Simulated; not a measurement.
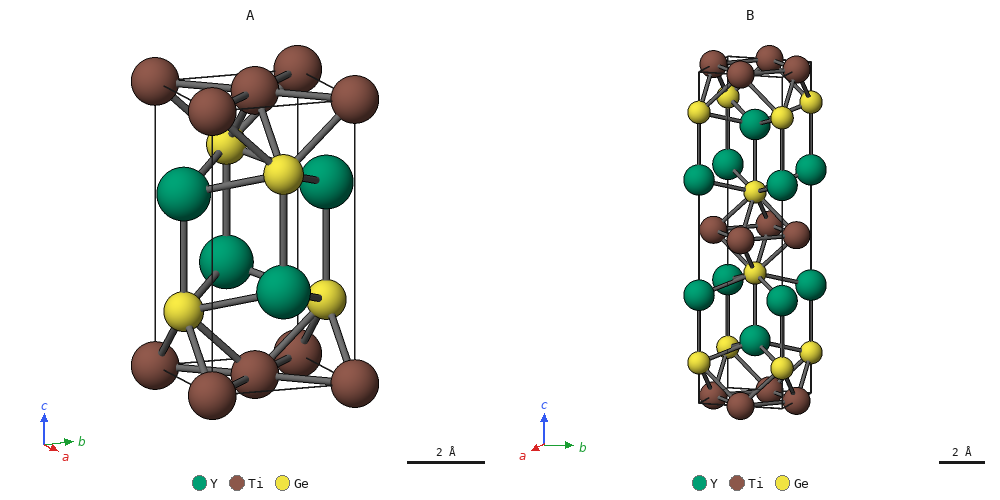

Two structures of YTiGe, each relaxed to rest (conventional cells in solid outline, small ones repeated, not to one scale). Method: DFT PBEsol, scalar-relativistic, plane waves, PAW, without spin polarisation.

**State the structure in each panel.**

A: PbFCl type, P4/nmm. B: 12 atoms a cell on a body-centred tetragonal lattice, I4/mmm.

**Which is the more stable form at this level of theory?**

A is lower, by 36 meV/atom at this level of theory (energies at zero smearing). Volumes: A 20.3, B 20.3 Å³/atom.

Run times: of two timed runs behind this (PBEsol cell relaxation), the shorter needed 2.4 min of wall time and the longer 5.1 min, on one thread of Arm Neoverse V1 (where recorded). Some shared hosts; development build.
